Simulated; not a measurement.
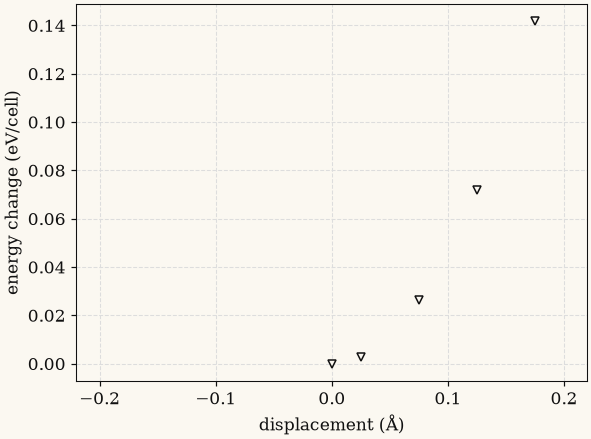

The plot gives the computed energy change against displacement for TiC, space group Fm-3m (No. 225).

Starting cell:
```yaml
crystal:
  lattice:
    - [0.00000, 2.16400, 2.16400]
    - [2.16400, 0.00000, 2.16400]
    - [2.16400, 2.16400, 0.00000]
  atoms:
    - { symbol: Ti, position: [0.00000, 0.00000, 0.00000] }
    - { symbol: C, position: [0.50000, 0.50000, 0.50000] }
```

Computed with an electronic-structure code: all atoms of one element of a crystal moved along a line, all else fixed, by plane-wave density functional theory with PAW datasets, free energies less that of the undisturbed cell; scalar-relativistic. Level: PBEsol, no spin polarisation.

wave cutoff 420 eV; k mesh 18×18×18; occupations Gaussian; smearing width 0.15 eV; k shift (0, 0, 0) (mesh steps); start as given; moved element Ti; direction (0, 0, −1) (Cartesian unit vector).

The points at displacement −0.15, −0.05, 0.1 and 0.2 follow from computed ones by symmetry.

The points at displacement −0.200 Å, −0.150 Å, −0.100 Å, −0.050 Å, 0.050 Å, 0.100 Å, 0.150 Å and 0.200 Å are left out of the plot. What values does the calculation give there?

| displacement (Å) | energy change (eV/cell) |
| --- | --- |
| −0.200 | 0.1872 |
| −0.150 | 0.1035 |
| −0.100 | 0.0463 |
| −0.050 | 0.0117 |
| 0.050 | 0.0117 |
| 0.100 | 0.0463 |
| 0.150 | 0.1035 |
| 0.200 | 0.1872 |

Keep in mind: reference crystal is not relaxed.

Run times: 9 of the runs behind this (PBEsol single point; inputs of 2 atoms) took 4.8 to 34 s of wall time each (median 24 s), on one thread of Arm Neoverse V1 or Intel Xeon at 2.5 GHz (Skylake/Cascade Lake). Launch command: `dft run input.yaml --threads 1 --pin off --max-ram 2560MiB --backend cpu --events-out ev --progress --plain --runs-dir out`. The hosts were shared, so the times are rough. The program was a development build.
